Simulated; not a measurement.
# Energy of Ta₂N along a shift of atoms along one path

System: Ta₂N (C2/m, 3 atoms in the cell).
Method: DFT PBE, scalar-relativistic, plane waves, PAW, no spin polarisation.

The 9 runs differ only in the geometry, by a shift of atoms along one path in a fixed cell. The shift s is measured from run 5: Ta1 moves along the Cartesian direction (0.00, −1.00, 0.00), and Ta2 with it in fixed proportion. The structure derives from a Materials Project entry.

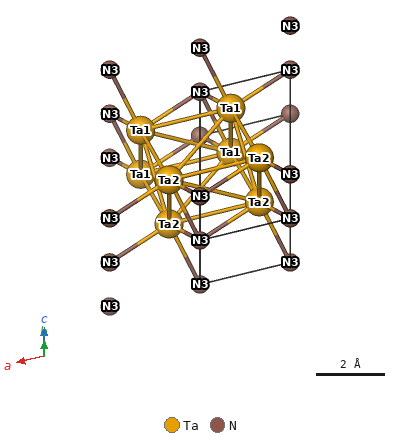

Figure 1. The structure of run 5 (ball-and-stick view of the cell of the calculation, repeated 2 × 2 × 1, seen at an oblique angle; atoms are numbered from 1 in the order of the input). An atom can appear more than once, as a periodic image.

## Input of run 5
```yaml
crystal:
  lattice:
    - [3.1011400556, 0.0, 0.0]
    - [-1.5505700278, 2.6856660688, 0.0]
    - [0.0, 0.0, 4.8818900623]
  atoms:
    - { symbol: Ta, position: [0.6573579889, 0.3147159778, 0.7449050322] }
    - { symbol: Ta, position: [0.3426420111, 0.6852840222, 0.2550949678] }
    - { symbol: "N", position: [0.0, 0.0, 0.0] }
basis:
  ecutwfc: 420
kpoints:
  mp_grid: { grid: [18, 18, 10] }
hamiltonian:
  xc: pbe
scf:
  occupations: { method: gaussian, width: 0.15 }
output:
  forces: true
  stress: true
  eigenvalues: true
```

Command:
```bash
dft run input.yaml --threads 2 --pin off --max-ram 5120MiB --backend cpu --events-out ev --progress --plain --runs-dir out
```

Lattice vectors (Å) and fractional positions of run 5:
```
   3.101140    0.000000    0.000000
  -1.550570    2.685666    0.000000
   0.000000    0.000000    4.881890
Ta  0.657358  0.314716  0.744905
Ta  0.342642  0.685284  0.255095
N   0.000000  0.000000  0.000000
```

Run 8 differs from it as follows:
```diff
-    - { symbol: Ta, position: [0.6573579889, 0.3147159778, 0.7449050322] }
-    - { symbol: Ta, position: [0.3426420111, 0.6852840222, 0.2550949678] }
+    - { symbol: Ta, position: [0.6340862945, 0.268172589, 0.7449050322] }
+    - { symbol: Ta, position: [0.3659137055, 0.731827411, 0.2550949678] }
```

## Results, with one run withheld

```csv
run,shift s of Ta1 (Å),"free energy per atom, from the lowest run given (meV)",pressure (GPa),force along the path (eV/Å)
1,−0.2500,89.84,5.73,3.060
2,−0.2000,46.61,3.23,2.147
3,−0.1500,17.34,1.45,1.380
4,−0.1000,0.29,0.36,0.670
5,0.0000,0.00,0.36,−0.622
6,0.0500,15.95,1.43,−1.310
7,0.1000,44.27,3.17,−2.102
8,0.1250,?,?,?
9,0.1500,86.45,5.52,−2.977
```

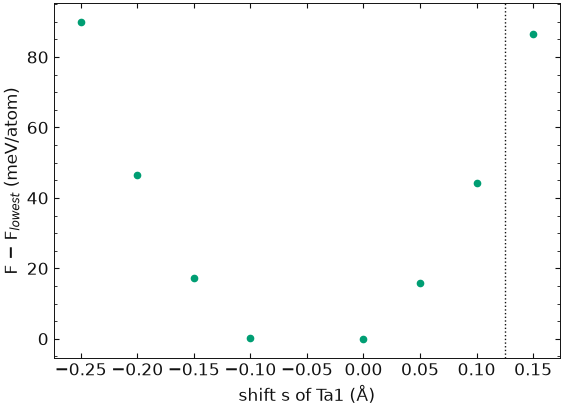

Figure 2. Free energy per atom of the runs given; the dotted line marks run 8.

What should run 8 give?

A cubic polynomial in the coordinate, fitted to the 8 runs given, misses them by at most 1.03 meV per atom. With x = s + 0.0500, it reads F = −6.4872 − 5.8173 x + 2351 x² − 70.034 x³ (meV per atom). At run 8 it gives 64.12 meV per atom, and the run itself gives 63.53. The slope of the fit gives a force −dF/ds of −2.432 eV/Å along the path (summed over the atoms that move), and the printed forces give −2.526 eV/Å. The fit has its minimum at s = −0.0488 Å. The fit misses that run by 0.59 meV per atom.

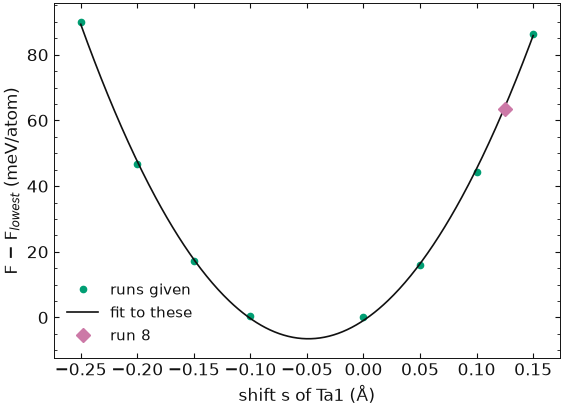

Figure 3. The fit and the withheld run.

## Output, shortened to warnings, some set-up lines, iterations and results (run 8)
```
Basis set: ecut = 420 eV, 773 PW (Γ), exchange–correlation on 48×48×72 points (8 copies of the dense FFT grid, shifted against one another)
Symmetry: 4 space group operations
k-points: 866 of 3240
Initial density: superposition of atomic densities (neutral atoms: chi_scale 0, normalization atom), corrected by the library's trained network
[...]
SCF iter   1: F=—  HF=-20250.717012 eV  |F-HF|=—  |Δ(HF+E_count)|=         —  Δρ=6.37e-3  dr2=1.37e-2  ethr=1.77e-3  ⟨swp⟩=5.0  Hψ=76665  notcnv=0
SCF iter   2: F=—  HF=-20250.715327 eV  |F-HF|=—  |Δ(HF+E_count)|=   1.68e-3  Δρ=3.56e-3  dr2=3.77e-3  ethr=4.43e-5  ⟨swp⟩=1.0  Hψ=24255  notcnv=0
SCF iter   3: F=—  HF=-20250.715077 eV  |F-HF|=—  |Δ(HF+E_count)|=   2.50e-4  Δρ=1.12e-3  dr2=7.64e-4  ethr=1.22e-5  ⟨swp⟩=2.3  Hψ=21787  notcnv=0
SCF iter   4: F=—  HF=-20250.714956 eV  |F-HF|=—  |Δ(HF+E_count)|=   1.22e-4  Δρ=2.61e-4  dr2=2.40e-5  ethr=2.46e-6  ⟨swp⟩=2.0  Hψ=23025  notcnv=0
SCF iter   5: F=—  HF=-20250.714962 eV  |F-HF|=—  |Δ(HF+E_count)|=   6.24e-6  Δρ=4.04e-5  dr2=8.06e-7  ethr=7.73e-8  ⟨swp⟩=2.0  Hψ=23168  notcnv=0
SCF iter   6: F=-20250.714962 eV  HF=-20250.714962 eV  |F-HF|=9.66e-9  |Δ(HF+E_count)|=   8.17e-8  Δρ=9.77e-6  dr2=3.65e-8  ethr=3.23e-10  ⟨swp⟩=6.6  Hψ=78029  notcnv=0
SCF 1 converged in 6 iterations: F = -20250.714962 eV  dr2 = 3.65e-8
SCF converged after 6 iterations
Free energy (F): -20250.714962 eV
Harris-Foulkes:  -20250.714962 eV  (|F-HF|=9.66e-9)
Internal energy: -20250.700358 eV  (E = F + TS)
E sigma→0 (E₀):  -20250.707660 eV
Entropy (-TS):   -0.014604 eV (-4.868 meV/atom)
Fermi energy:    19.591261 eV
--- Per-component energies (eV) ---
  E_band       = -177.011220
  E_kinetic    = 865.740212
  E_local      = -1254.364221  (includes V_loc(G=0)·N_el)
  E_nonlocal   = 74.148362
  E_hartree    = 434.801699
  E_xc         = -498.433045
  E_vxc        = -486.428411  (∫ρ·V_xc dr)
  E_paw        = -16920.896334  (= ΣΔE_a)
  E_vpaw       = -245.711135  (= ΣTr[D̂ρ^β])
  E_aug_tail   = 0.000432  (compensation charges beyond the density's cutoff)
  E_ewald      = -2951.697463
  E_smearing   = -0.014604  (= −TS)
  E_closure    = -0.000000  (closes the sum)
  Σ components = -20250.714962   (vs F -20250.714962, Δ=0.00e0)
--- Forces (eV/Å), atoms counted from 1 ---
  atom   1  Ta     0.00000000     1.26296305    -0.39685602
  atom   2  Ta     0.00000000    -1.26296305     0.39685602
  atom   3  N      0.00000000     0.00000000     0.00000000
  max |Σ_I F_I| component: 0.00e0 eV/Å
--- Stress (GPa, compression-positive) ---
        1.860432       0.000000       0.000000
        0.000000       4.253492      -3.172181
        0.000000      -3.172181       6.722102
  P = ⅓ Tr σ = 4.2787 GPa (42.787 kbar)
```

Notes: Spin–orbit coupling is left out, which matters for Ta. The cell holds an odd number of electrons but the run has no spin polarisation.

Cost: 9 timed runs behind this (PBE single point; inputs of 3 atoms) needed 5.2 to 7.3 s of wall time each (median 5.4 s), on 2 threads of AMD EPYC 9R45 (Zen 5). The hosts were shared, so the times are rough. The program was a development build.
